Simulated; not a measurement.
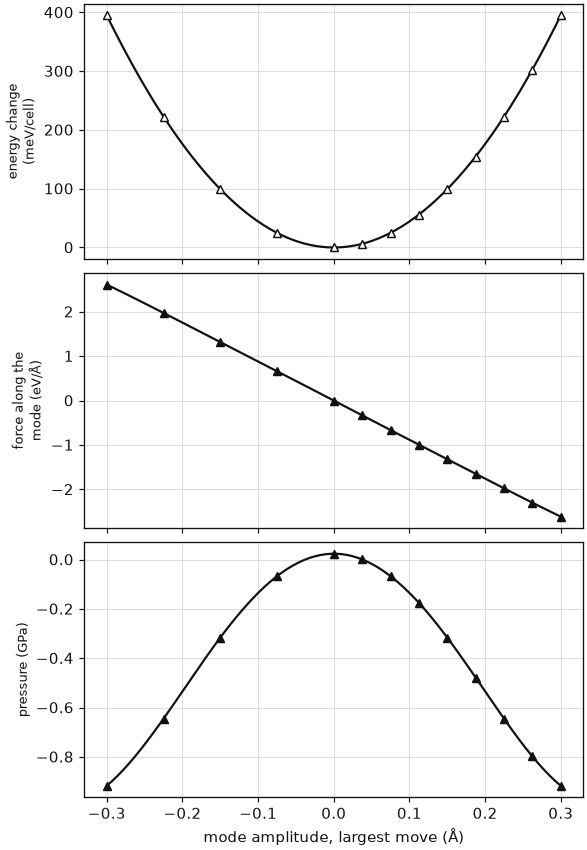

The picture above shows the energy change, force along the mode and pressure against mode amplitude for SiNi₂, space group P6_3/mmc (No. 194).

Structure:
```xyz
6
Lattice="3.8685 0.0000 0.0000 -1.9342 3.3502 0.0000 0.0000 0.0000 4.9170" Properties=species:S:1:pos:R:3 pbc="T T T"
Si    0.0000    2.2335    3.6877
Si    1.9342    1.1167    1.2292
Ni    0.0000    0.0000    0.0000
Ni    0.0000    0.0000    2.4585
Ni    0.0000    2.2335    1.2292
Ni    1.9342    1.1167    3.6877
```

Displacement pattern for amplitude 1 (x, y, z for each atom, in the order of the cell):
| atom | x | y | z |
| --- | --- | --- | --- |
| Si1 | 0.00 | 0.00 | 0.89 |
| Si2 | 0.00 | 0.00 | −0.89 |
| Ni3 | 0.00 | 0.00 | 0.00 |
| Ni4 | 0.00 | 0.00 | 0.00 |
| Ni5 | 0.00 | 0.00 | 1.00 |
| Ni6 | 0.00 | 0.00 | −1.00 |

How it was computed, with an electronic-structure code: a normal mode of the cell frozen into a crystal at growing amplitude, by plane-wave density functional theory with PAW datasets, free energies less that of the undisturbed cell, pressure positive in compression; scalar-relativistic. Level: PBEsol, no spin polarisation.

| setting | value |
| --- | --- |
| wave cutoff | 420 eV |
| k mesh | 12×12×10 |
| occupations | Gaussian |
| smearing width | 0.15 eV |
| k shift | (0, 0, 0) (mesh steps) |
| start | relaxed |

The points at mode amplitude −0.225, −0.075, 0.15 and 0.3 follow from computed ones by symmetry.

### Is the given structure stable along this path?

Yes: the energy rises on both sides of the starting structure, which is therefore a minimum along this path.

### What does the force along the mode do across the range?

It falls from 2.61 eV/Å at mode amplitude −0.3000 Å to −2.61 eV/Å at 0.3000 Å, and changes sign near 0.000 Å.

### How does the pressure vary with mode amplitude?

It goes from −0.917 GPa at mode amplitude −0.3000 Å to −0.917 GPa at 0.3000 Å, not monotonically, with a high of 0.024 GPa at 0.0000 Å.

### What does the calculation give for the harmonic force constant k (E = k x²/2 near the start)?

8.87 eV/Å².

Keep in mind: no spin polarisation, a magnetic state may lie lower.

Timing: 9 of the runs behind this (PBEsol single point; inputs of 6 atoms) took 22 to 30 s of wall time each (median 23 s), on 1 to 2 threads of Arm Neoverse V2 or Intel Xeon at 2.5 GHz (Skylake/Cascade Lake). Launch command of the longest: `dft run input.yaml --threads 2 --pin off --max-ram 5120MiB --backend cpu --events-out ev --progress --plain --runs-dir out`. The hosts were shared with other jobs. The program was a development build.
